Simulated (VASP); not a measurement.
Geometry relaxation, with input and output: Ti (part 1 of 2)

The run: geometry relaxation of Ti (Fm-3m, 1 atom in the cell). Method and program: Kohn-Sham DFT of a periodic cell, SCAN, VASP PAW PBE potentials, recommended, no spin polarisation (VASP 6.6.1).

The structure derives from an entry of the Crystallography Open Database.

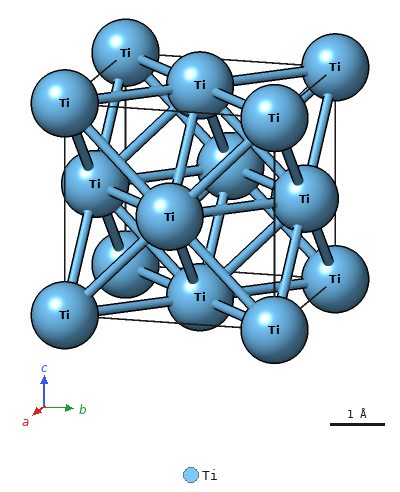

*The starting structure (ball-and-stick view of the cell 4 times as large as that of the calculation, set on its symmetry axes, seen slightly off an axis).*

Near neighbours in the crystal (not all of them lie inside the picture): Ti has 12 Ti at 2.87 Å.

Summary

- outcome: converged
- space group (tolerance 0.01 Å): Fm-3m (225)
- electrons treated: 12
- free energy: −15.9755 eV
- Fermi energy: 8.248 eV
- gap on the k-point mesh: none (metallic)
- pressure: −0.05 GPa
- final volume: 17.29 Å³
- largest force (length of the vector) at the end: under 0.001 eV/Å
- final cell: a = 2.902 Å, b = 2.902 Å, c = 2.902 Å, α = 60.00°, β = 60.00°, γ = 60.00°
- hardware: 1 thread of Intel Xeon (Granite Rapids), 64 GiB of memory available, shared host

INCAR
```
SYSTEM = Ti
PREC     = Accurate       ! precision mode
ENCUT    = 600            ! plane-wave cutoff, eV
EDIFF    = 1E-7           ! SCF threshold, eV
ISMEAR   = 1              ! smearing method
SIGMA    = 0.1            ! smearing width, eV
LREAL    = .False.        ! projectors in reciprocal space
LASPH    = .True.         ! aspherical terms in the spheres
NELM     = 60             ! most SCF steps
ALGO     = Normal         ! electronic algorithm
ISIF     = 3              ! what is computed and relaxed
LWAVE    = .False.        ! write WAVECAR
LCHARG   = .False.        ! write CHGCAR
METAGGA  = SCAN           ! meta-GGA
LMIXTAU  = .True.       
IBRION   = 2              ! ionic algorithm
NSW      = 40             ! ionic steps
EDIFFG   = -0.02          ! ionic threshold
```

KPOINTS
```
regular mesh
0
Gamma
  11 11 11
  0 0 0
```

POSCAR
```
Ti
1.0
    0.0000000000      2.0300000000      2.0300000000
    2.0300000000      0.0000000000      2.0300000000
    2.0300000000      2.0300000000      0.0000000000
Ti
1
Direct
    0.0000000000      0.0000000000      0.0000000000
```

Command:
```bash
cat potpaw_PBE.64/Ti_sv/POTCAR > POTCAR
mpirun -np 1 vasp_std > vasp.out
```

OSZICAR
```
N       E                     dE             d eps       ncg     rms          rms(c)
DAV:   1     0.768783775746E+02    0.76878E+02   -0.77102E+03  1120   0.165E+03
DAV:   2    -0.149257059793E+02   -0.91804E+02   -0.90404E+02  1168   0.348E+02
DAV:   3    -0.200065266256E+02   -0.50808E+01   -0.50394E+01  1542   0.817E+01
DAV:   4    -0.201824766445E+02   -0.17595E+00   -0.17561E+00  1312   0.129E+01
DAV:   5    -0.201876953910E+02   -0.52187E-02   -0.52183E-02  1446   0.189E+00    0.108E+01
DAV:   6    -0.161591439152E+02    0.40286E+01   -0.12764E+01  1282   0.541E+01    0.121E+00
DAV:   7    -0.161775492986E+02   -0.18405E-01   -0.29214E+00  1216   0.193E+01    0.244E+00
DAV:   8    -0.161319189847E+02    0.45630E-01   -0.57957E-02  1218   0.267E+00    0.242E+00
DAV:   9    -0.164197876943E+02   -0.28787E+00   -0.62730E-02  1142   0.431E+00    0.225E+00
DAV:  10    -0.158522027483E+02    0.56758E+00   -0.86494E-01  1148   0.124E+01    0.291E+00
DAV:  11    -0.160133109905E+02   -0.16111E+00   -0.48121E-01  1142   0.802E+00    0.239E+00
DAV:  12    -0.159949047942E+02    0.18406E-01   -0.14174E-01  1120   0.472E+00    0.197E+00
DAV:  13    -0.159832441062E+02    0.11661E-01   -0.24347E-02  1146   0.190E+00    0.144E+00
DAV:  14    -0.159825874848E+02    0.65662E-03   -0.21064E-03  1564   0.452E-01    0.132E+00
DAV:  15    -0.159753064016E+02    0.72811E-02   -0.10957E-02  1514   0.994E-01    0.749E-01
DAV:  16    -0.159722243179E+02    0.30821E-02   -0.62921E-03  1148   0.903E-01    0.704E-02
DAV:  17    -0.159722746897E+02   -0.50372E-04   -0.48632E-03  1124   0.103E+00    0.984E-02
DAV:  18    -0.159719424709E+02    0.33222E-03   -0.21405E-04  1192   0.200E-01    0.897E-02
DAV:  19    -0.159719573650E+02   -0.14894E-04   -0.28983E-04  1124   0.261E-01    0.399E-02
DAV:  20    -0.159719359978E+02    0.21367E-04   -0.10444E-04  1184   0.137E-01    0.325E-02
DAV:  21    -0.159718993365E+02    0.36661E-04   -0.23194E-05  1218   0.669E-02    0.271E-02
DAV:  22    -0.159718393567E+02    0.59980E-04   -0.38524E-05  1150   0.735E-02    0.154E-02
DAV:  23    -0.159717912941E+02    0.48063E-04   -0.33394E-05  1124   0.837E-02    0.517E-03
DAV:  24    -0.159717762200E+02    0.15074E-04   -0.45349E-06  1190   0.295E-02    0.510E-03
DAV:  25    -0.159717569569E+02    0.19263E-04   -0.26177E-06  1128   0.251E-02    0.495E-03
DAV:  26    -0.159717520424E+02    0.49145E-05   -0.49779E-06  1152   0.282E-02    0.531E-03
DAV:  27    -0.159717638117E+02   -0.11769E-04   -0.95649E-07  1126   0.144E-02    0.298E-03
DAV:  28    -0.159717707314E+02   -0.69197E-05   -0.48868E-07  1148   0.984E-03    0.278E-03
DAV:  29    -0.159717732574E+02   -0.25261E-05   -0.15223E-07  1012   0.579E-03    0.233E-03
DAV:  30    -0.159717787969E+02   -0.55395E-05   -0.11944E-07   724   0.505E-03    0.869E-04
DAV:  31    -0.159717805791E+02   -0.17821E-05   -0.58146E-08   572   0.339E-03    0.218E-04
DAV:  32    -0.159717804745E+02    0.10453E-06   -0.19925E-08   572   0.198E-03    0.160E-04
DAV:  33    -0.159717803379E+02    0.13659E-06   -0.37070E-09   572   0.848E-04    0.106E-04
DAV:  34    -0.159717800760E+02    0.26194E-06   -0.16183E-09   572   0.567E-04    0.119E-04
DAV:  35    -0.159717804258E+02   -0.34985E-06   -0.60268E-10   572   0.360E-04    0.397E-05
DAV:  36    -0.159717805448E+02   -0.11895E-06   -0.18798E-10   572   0.199E-04    0.264E-06
DAV:  37    -0.159717805287E+02    0.16057E-07   -0.58037E-11   572   0.112E-04
   1 F= -.15971781E+02 E0= -.15971458E+02  d E =-.159718E+02
       N       E                     dE             d eps       ncg     rms          rms(c)
DAV:   1    -0.165200130718E+02   -0.54823E+00   -0.12724E+01  1250   0.601E+01    0.633E+00
DAV:   2    -0.159609116333E+02    0.55910E+00   -0.23088E+00  1144   0.220E+01    0.149E+00
DAV:   3    -0.159540878487E+02    0.68238E-02   -0.35091E-01  1490   0.546E+00    0.516E-01
DAV:   4    -0.159596216060E+02   -0.55338E-02   -0.60208E-02  1120   0.299E+00    0.231E-01
DAV:   5    -0.159733770344E+02   -0.13755E-01   -0.10841E-01  1350   0.297E+00    0.373E-01
DAV:   6    -0.159690061525E+02    0.43709E-02   -0.84700E-03  1148   0.135E+00    0.303E-01
DAV:   7    -0.159740583350E+02   -0.50522E-02   -0.13214E-02  1296   0.137E+00    0.153E-01
DAV:   8    -0.159717504597E+02    0.23079E-02   -0.50767E-03  1120   0.101E+00    0.135E-01
DAV:   9    -0.159705973535E+02    0.11531E-02   -0.49770E-04  1136   0.354E-01    0.239E-02
DAV:  10    -0.159704837712E+02    0.11358E-03   -0.13896E-04  1260   0.160E-01    0.140E-02
DAV:  11    -0.159704606850E+02    0.23086E-04   -0.57569E-05  1158   0.110E-01    0.203E-02
DAV:  12    -0.159701799401E+02    0.28074E-03   -0.31820E-05  1128   0.869E-02    0.553E-03
DAV:  13    -0.159701884093E+02   -0.84692E-05   -0.74443E-06  1550   0.316E-02    0.951E-04
DAV:  14    -0.159701848270E+02    0.35823E-05   -0.23206E-07  1156   0.665E-03    0.684E-04
DAV:  15    -0.159701921441E+02   -0.73171E-05   -0.13382E-07   840   0.645E-03    0.140E-04
DAV:  16    -0.159701930702E+02   -0.92612E-06   -0.19304E-08   570   0.218E-03    0.223E-04
DAV:  17    -0.159701924539E+02    0.61636E-06   -0.52347E-09   566   0.127E-03    0.175E-04
DAV:  18    -0.159701899573E+02    0.24966E-05   -0.14743E-09   566   0.620E-04    0.571E-05
DAV:  19    -0.159701902238E+02   -0.26657E-06   -0.32139E-10   566   0.280E-04    0.202E-05
DAV:  20    -0.159701903930E+02   -0.16913E-06   -0.82218E-11   566   0.134E-04    0.862E-06
DAV:  21    -0.159701905109E+02   -0.11793E-06   -0.26643E-11   566   0.830E-05    0.328E-06
DAV:  22    -0.159701905402E+02   -0.29253E-07   -0.91547E-12   566   0.403E-05
   2 F= -.15970191E+02 E0= -.15969831E+02  d E =0.158999E-02
       N       E                     dE             d eps       ncg     rms          rms(c)
DAV:   1    -0.161662389747E+02   -0.19605E+00   -0.44585E+00  1122   0.342E+01    0.376E+00
DAV:   2    -0.159728021143E+02    0.19344E+00   -0.71748E-01  1138   0.130E+01    0.907E-01
DAV:   3    -0.159661467238E+02    0.66554E-02   -0.10047E-01  1408   0.299E+00    0.307E-01
DAV:   4    -0.159680471048E+02   -0.19004E-02   -0.20371E-02  1120   0.189E+00    0.146E-01
DAV:   5    -0.159722426563E+02   -0.41956E-02   -0.28133E-02  1260   0.156E+00    0.176E-01
DAV:   6    -0.159724783158E+02   -0.23566E-03   -0.22958E-03  1136   0.725E-01    0.140E-01
DAV:   7    -0.159754123985E+02   -0.29341E-02   -0.43625E-03  1408   0.716E-01    0.623E-02
DAV:   8    -0.159753974122E+02    0.14986E-04   -0.11760E-03  1120   0.518E-01    0.367E-02
DAV:   9    -0.159756681898E+02   -0.27078E-03   -0.19370E-04  1120   0.204E-01    0.110E-02
DAV:  10    -0.159757950864E+02   -0.12690E-03   -0.45530E-05  1448   0.803E-02    0.815E-03
DAV:  11    -0.159758433176E+02   -0.48231E-04   -0.66103E-06  1380   0.389E-02    0.122E-03
DAV:  12    -0.159758564226E+02   -0.13105E-04   -0.81139E-07  1144   0.154E-02    0.132E-03
DAV:  13    -0.159758442039E+02    0.12219E-04   -0.70412E-07  1134   0.128E-02    0.137E-03
DAV:  14    -0.159758504190E+02   -0.62151E-05   -0.46035E-07  1124   0.951E-03    0.141E-04
DAV:  15    -0.159758525815E+02   -0.21625E-05   -0.10937E-08   572   0.150E-03    0.789E-05
DAV:  16    -0.159758518358E+02    0.74577E-06   -0.20170E-09   568   0.725E-04    0.773E-05
DAV:  17    -0.159758525893E+02   -0.75352E-06   -0.99895E-10   572   0.431E-04    0.444E-05
DAV:  18    -0.159758524591E+02    0.13017E-06   -0.77617E-10   566   0.369E-04    0.194E-05
DAV:  19    -0.159758524584E+02    0.69394E-09   -0.14376E-10   566   0.163E-04
   3 F= -.15975852E+02 E0= -.15975449E+02  d E =-.407193E-02
       N       E                     dE             d eps       ncg     rms          rms(c)
DAV:   1    -0.159961535124E+02   -0.20301E-01   -0.45188E-01  1122   0.111E+01    0.121E+00
DAV:   2    -0.159755644128E+02    0.20589E-01   -0.81101E-02  1142   0.425E+00    0.282E-01
DAV:   3    -0.159758000580E+02   -0.23565E-03   -0.10576E-02  1462   0.933E-01    0.888E-02
DAV:   4    -0.159759306818E+02   -0.13062E-03   -0.19011E-03  1120   0.580E-01    0.475E-02
DAV:   5    -0.159763590526E+02   -0.42837E-03   -0.34971E-03  1320   0.536E-01    0.659E-02
DAV:   6    -0.159759096953E+02    0.44936E-03   -0.45235E-04  1128   0.319E-01    0.454E-02
DAV:   7    -0.159758471298E+02    0.62566E-04   -0.43431E-04  1268   0.270E-01    0.215E-02
DAV:   8    -0.159757694346E+02    0.77695E-04   -0.13776E-04  1144   0.167E-01    0.210E-02
DAV:   9    -0.159755538814E+02    0.21555E-03   -0.23490E-05  1142   0.740E-02    0.270E-03
DAV:  10    -0.159755155152E+02    0.38366E-04   -0.58661E-06  1148   0.340E-02    0.241E-03
DAV:  11    -0.159755377701E+02   -0.22255E-04   -0.70119E-07  1168   0.121E-02    0.531E-04
DAV:  12    -0.159755177838E+02    0.19986E-04   -0.18123E-07  1038   0.667E-03    0.117E-03
DAV:  13    -0.159755273995E+02   -0.96158E-05   -0.16018E-07  1022   0.556E-03    0.263E-04
DAV:  14    -0.159755287260E+02   -0.13265E-05   -0.10868E-08   564   0.151E-03    0.212E-04
DAV:  15    -0.159755270763E+02    0.16497E-05   -0.27693E-09   560   0.899E-04    0.468E-05
DAV:  16    -0.159755269445E+02    0.13177E-06   -0.88276E-10   560   0.493E-04    0.207E-05
DAV:  17    -0.159755271791E+02   -0.23456E-06   -0.26279E-10   560   0.249E-04    0.129E-05
DAV:  18    -0.159755270823E+02    0.96810E-07   -0.67490E-11   560   0.972E-05
   4 F= -.15975527E+02 E0= -.15975122E+02  d E =-.374655E-02
```

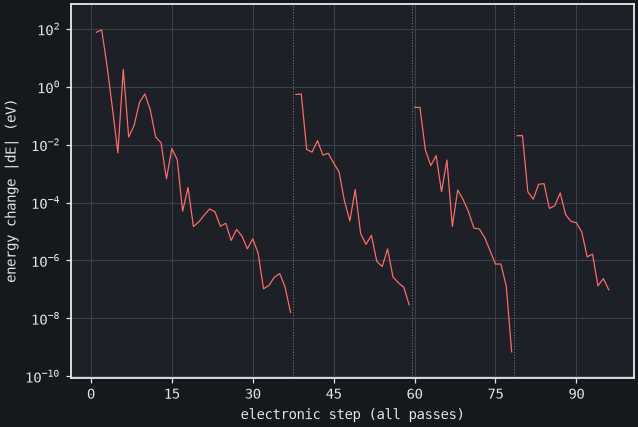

*Convergence of the self-consistent field: energy change |dE| against the electronic step. Each stretch between dotted lines is the SCF of one geometry step of a relaxation.*

The 4 ionic steps take 18 to 37 electronic steps each. The density is held fixed in the first few steps, and dE rises again when its update begins.

Parts of OUTCAR
```
SYSTEM = Ti
   PREC = Accurate
   ENCUT = 600
   EDIFF = 1E-7
   ISMEAR = 1
   LREAL = .False.
   LASPH = .True.
   NELM = 60
   ISIF = 3
   METAGGA = SCAN
   IBRION = 2
   NSW = 40
   EDIFFG = -0.02

 ion  position               nearest neighbor table
   1  0.000  0.000  0.000-

  LATTYP: Found a face centered cubic cell.
 ALAT       =     4.0600000000

  Lattice vectors:

 A1 = (   0.0000000000,   2.0300000000,   2.0300000000)
 A2 = (   2.0300000000,   0.0000000000,   2.0300000000)
 A3 = (   2.0300000000,   2.0300000000,   0.0000000000)

Analysis of symmetry for initial positions (statically):
=====================================================================
 Subroutine PRICEL returns:
 Original cell was already a primitive cell.

 Routine SETGRP: Setting up the symmetry group for a
 face centered cubic supercell.

 Subroutine GETGRP returns: Found 48 space group operations
 (whereof 48 operations were pure point group operations)
 out of a pool of 48 trial point group operations.

The static configuration has the point symmetry O_h .

Analysis of symmetry for dynamics (positions and initial velocities):
=====================================================================
 Subroutine PRICEL returns:
 Original cell was already a primitive cell.

 Routine SETGRP: Setting up the symmetry group for a
 face centered cubic supercell.

 Subroutine GETGRP returns: Found 48 space group operations
 (whereof 48 operations were pure point group operations)
 out of a pool of 48 trial point group operations.

The dynamic configuration has the point symmetry O_h .

 Subroutine INISYM returns: Found 48 space group operations
 (whereof 48 operations are pure point group operations),
 and found     1 'primitive' translations

----------------------------------------------------------------------------------------

                                     Primitive cell

  volume of cell :      16.7309

  direct lattice vectors                    reciprocal lattice vectors
     0.000000000  2.030000000  2.030000000    -0.246305419  0.246305419  0.246305419
     2.030000000  0.000000000  2.030000000     0.246305419 -0.246305419  0.246305419
     2.030000000  2.030000000  0.000000000     0.246305419  0.246305419 -0.246305419

  length of vectors
     2.870853532  2.870853532  2.870853532     0.426613499  0.426613499  0.426613499

  position of ions in fractional coordinates (direct lattice)
     0.000000000  0.000000000  0.000000000

  ion indices of the primitive-cell ions
   primitive index   ion index
                 1           1

----------------------------------------------------------------------------------------

 KPOINTS: regular mesh

Automatic generation of k-mesh.
 Grid dimensions read from file:
 generate k-points for:   11   11   11

 Generating k-lattice:

  Cartesian coordinates                     Fractional coordinates (reciprocal lattice)
    -0.022391402  0.022391402  0.022391402     0.090909091  0.000000000  0.000000000
     0.022391402 -0.022391402  0.022391402     0.000000000  0.090909091  0.000000000
     0.022391402  0.022391402 -0.022391402     0.000000000  0.000000000  0.090909091

  Length of vectors
     0.038783045  0.038783045  0.038783045

  Shift w.r.t. Gamma in fractional coordinates (k-lattice)
     0.000000000  0.000000000  0.000000000

 Subroutine IBZKPT returns following result:
 ===========================================

 Found     56 irreducible k-points:

 Following reciprocal coordinates:
            Coordinates               Weight
  0.000000  0.000000  0.000000      1.000000
  0.090909  0.000000  0.000000      8.000000
  0.181818  0.000000  0.000000      8.000000
  0.272727  0.000000  0.000000      8.000000
  0.363636  0.000000  0.000000      8.000000
  0.454545  0.000000  0.000000      8.000000
  0.090909  0.090909  0.000000      6.000000
  0.181818  0.090909  0.000000     24.000000
  0.272727  0.090909  0.000000     24.000000
  0.363636  0.090909  0.000000     24.000000
  0.454545  0.090909  0.000000     24.000000
 -0.454545  0.090909  0.000000     24.000000
 -0.363636  0.090909  0.000000     24.000000
 -0.272727  0.090909  0.000000     24.000000
 -0.181818  0.090909  0.000000     24.000000
 -0.090909  0.090909  0.000000     12.000000
  0.181818  0.181818  0.000000      6.000000
  0.272727  0.181818  0.000000     24.000000
  0.363636  0.181818  0.000000     24.000000
  0.454545  0.181818  0.000000     24.000000
 -0.454545  0.181818  0.000000     24.000000
 -0.363636  0.181818  0.000000     24.000000
 -0.272727  0.181818  0.000000     24.000000
 -0.181818  0.181818  0.000000     12.000000
 [... further k-points ...]
```
